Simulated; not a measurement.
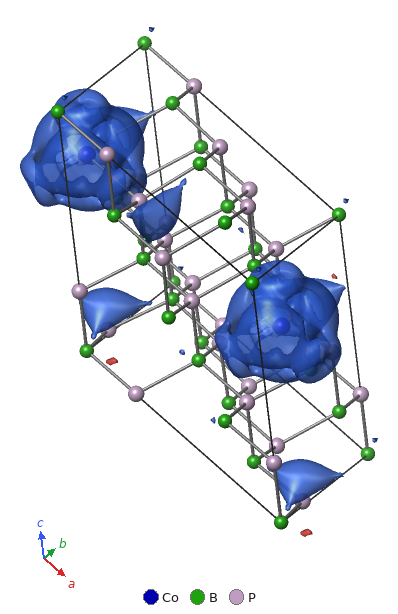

CoB15P16 (cell with a defect). Isosurfaces of the magnetisation density (up minus down) at +0.015 (blue) and −0.015 e/Å³ (red), seen slightly off an axis. Sticks mark near contacts.

Spin-polarised.

The calculation used DFT PBE, scalar-relativistic, plane waves, PAW.

In a PAW calculation such maps are meaningful between the atoms, not at the nuclei.

```xyz
32
Lattice="-4.5482 4.5482 -4.5482 4.5482 -4.5482 -4.5482 -4.5482 -4.5482 4.5482" Properties=species:S:1:pos:R:3 pbc="T T T"
Co   -2.2741   -4.5482    2.2741
B    -2.2746    2.2500   -4.5241
B    -2.2741    0.0000   -2.2741
B    -0.0241   -6.7982   -2.2746
B    -2.2746   -2.2500   -0.0241
B     4.5241   -4.5487   -4.5241
B     0.0241   -2.2500   -6.8218
B    -2.2741   -4.5482   -2.2741
B     0.0241   -4.5477   -4.5241
B     2.2746   -2.2982   -4.5723
B     2.2741   -4.5482   -2.2741
B    -4.5241   -2.2982   -2.2746
B    -2.2736   -2.2500   -4.5241
B    -0.0241    0.0005   -4.5723
B    -0.0241   -2.2982   -2.2736
B     0.0241   -4.5487   -0.0241
P    -1.0530   -5.7692    1.0530
P    -1.1514    1.1381   -5.6996
P    -1.1360   -1.1227   -3.3968
P    -3.4951   -3.3271    1.0530
P    -1.1514   -3.4255   -1.1360
P     1.0530   -1.2211   -1.0530
P    -3.4122    1.1227   -3.3968
P    -1.1514   -5.6709   -3.4122
P    -3.4122   -1.1227   -1.1514
P    -1.1360    1.1227   -1.1514
P     3.3968   -5.6863   -3.3968
P    -3.3968   -3.4255   -3.4122
P    -1.0530   -3.3271   -5.6012
P    -3.3968   -5.6709   -1.1360
P     1.1514   -3.4101   -3.3968
P     1.1514   -5.6863   -1.1514
```

> Which atoms carry the moments, and with what signs?

The largest spin moments sit on Co: +0.9 μB in one cell of 32 atoms: with much of the spin spread outside that site. The cell of the calculation (32 atoms) carries 2.0 μB of net spin moment.

Time and hardware: a run of the PBE relaxation behind this (32 atoms in its input) took 24 s (wall time) on 4 threads of Arm Neoverse V1, with a peak memory of 1.1 GiB. Command: `dft run input.yaml --threads 4 --pin off --max-ram 6144MiB --backend cpu --events-out ev --progress --plain --runs-dir out`. The host was shared, so the time is rough. The program was a development build.
